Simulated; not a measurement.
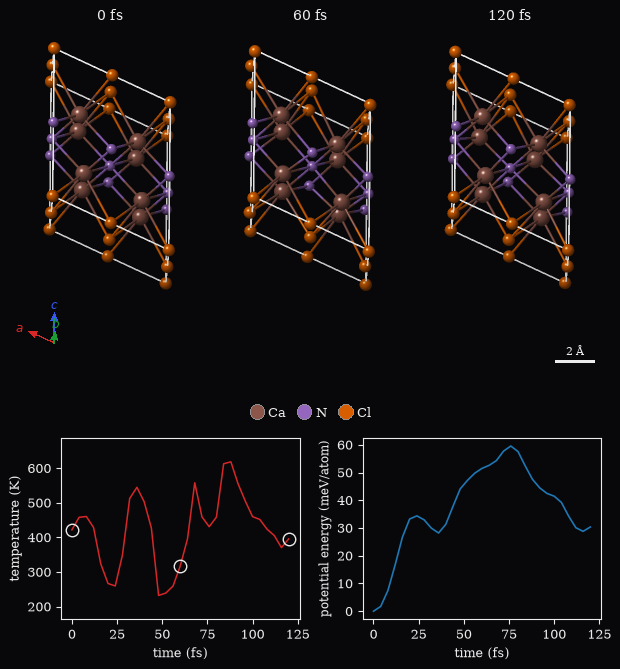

First-principles dynamics of a 16-atom cell of Ca₂NCl (set up in R-3m), 120 fs long. Frames and the history of the run. Style: ball-and-stick. Shown: the reduced simulation cell, from a free direction. Bonds to atoms that aren't drawn are left out. Lengths and directions refer to the drawn axes.

Computed with DFT PBEsol, scalar-relativistic, plane waves, PAW. Set-up: plane-wave cutoff 420 eV; k-point mesh 3 × 3 × 2; Fermi-Dirac smearing 0.0388 eV; volume 1.01 times that of the reference cell; Langevin thermostat and barostat (NPT); set temperature 450 K; time step 4 fs; friction 0.05 per fs; target pressure 2 GPa.

What happens in this trajectory?

Answer. Root-mean-square distances from the starting positions over the second half, with the common drift of all atoms taken out: Cl 0.15 Å, N 0.14 Å, Ca 0.13 Å. That is small against the typical shortest distance between atoms in the first frame, about 2.5 Å: the atoms vibrate about their sites and the arrangement holds. Over the second half the temperature averages 464 K (spread ±83 K). The potential energy still changes at the end, so equilibrium isn't shown. The potential energy in the second half lies on average 45.3 meV per atom above the first frame. The mean pressure there is 1.3 GPa. The volume ends −5.1 % from the start. The time step of 4 fs is long for the fastest vibrations here (lightest element nitrogen).

The run took about 6 core-minutes on a shared host.
